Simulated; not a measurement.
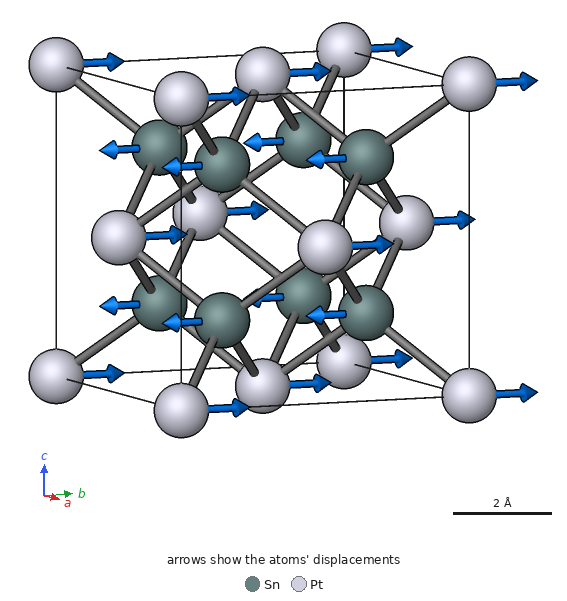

The lowest optical mode of crystalline Sn2Pt, space group Fm-3m (No. 225), at the zone centre. Displacements are drawn as blue arrows; their common scale and sign are arbitrary. The picture is a ball-and-stick view of the conventional cell (4 times the calculation's cell), seen slightly off an axis. Lengths and directions refer to the drawn axes.

Computed with DFT PBEsol, scalar-relativistic, plane waves, PAW. (plane-wave cutoff 420 eV; k-point mesh 12 × 12 × 12; occupations fermi dirac; smearing width 0.15 eV; no spin polarisation)

The frequencies depend somewhat on the k-mesh and the smearing.

### Is the structure stable against all modes at this point?

Yes: this softest mode has a real frequency, and so have all others here. That speaks for this wave vector alone: the rest of the zone isn't judged here. This is the T₁u mode (triply degenerate; one member of the set is drawn) at 130 cm⁻¹, the lowest optical level, infrared-active by symmetry. The Pt sublattice moves against the Sn sublattice, along b; the kinetic energy is shared as Pt 55 %, Sn 45 %. In this calculation the crystal has no gap, so free carriers would screen its infrared response.

Run time: a run of the PBEsol phonon calculation behind this needed 99 s on one thread of Arm Neoverse V1, with a peak memory of 1.2 GiB. Launch command: `dft run input.yaml --threads 1 --pin off --max-ram 3072MiB --backend cpu --events-out ev --progress --plain --runs-dir out`. The host was shared, so the time is rough. The program was a development build.
